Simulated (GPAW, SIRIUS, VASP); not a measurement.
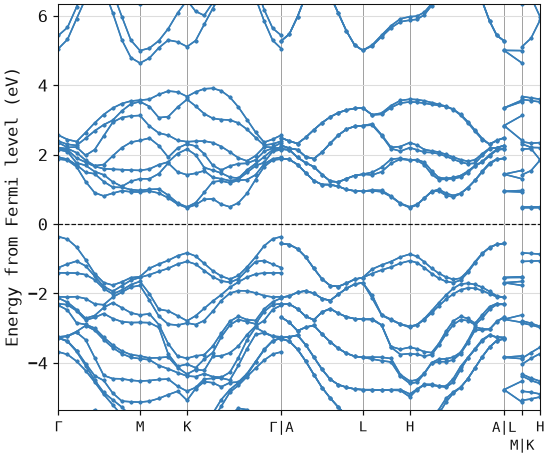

Band structure. Energies are counted from the Fermi level.

**Which of these calculations gave it?**
A. Pt3Ga, space group Pm-3m, 4 atoms in the cell (cubic a = 3.910 Å); LDA
B. CdI2-type PbI2, space group P-3m1 (No. 164), 3 atoms in the cell (a = 4.555 Å, c = 6.977 Å (hexagonal axes)); PBE
C. MoSe2, space group P6_3/mmc (No. 194), 6 atoms in the cell (a = 3.288 Å, c = 12.900 Å (hexagonal axes)); vdW-DF+SOC

C. The material is gapped. The gap along this path is 0.83 eV and indirect, from the valence-band top at Γ to the conduction-band bottom at K; the smallest direct gap is 1.30 eV, at K. The top valence band spans 1.4 eV and the lowest conduction band 1.4 eV. The direct gaps are 2.44 eV at M, 2.23 eV at Γ and 2.48 eV at L. A hexagonal (primitive) lattice: the path Γ–M–K–Γ|A–L–H–A|L–M|K–H runs through the special points of its Brillouin zone.

Method: vdW-DF, GPAW PAW data sets (gpaw-data 1.2.1), spin-orbit coupling, no magnetisation, 6×6×2 k mesh, 600 eV cutoff (GPAW 26.7.0).

The k mesh is coarse. Spin-orbit coupling was added after a scalar SCF, so levels and gaps hold it while energy, forces, pressure and moments don't. This program's spin-orbit splittings come out too wide for heavy elements. The PAW data sets were made with another functional. The cell's inner coordinates are idealised or old. LDA, GGA and most meta-GGA functionals understate gaps.

Time and hardware: wall time on one thread of AMD EPYC 9R45 (Zen 5) or Intel Xeon Platinum 8259CL (Skylake/Cascade Lake): vdW-DF band structure in GPAW (6 atoms), 3.3 min. Time covers all that its run computed. The hosts were shared with other jobs, which can slow a run.
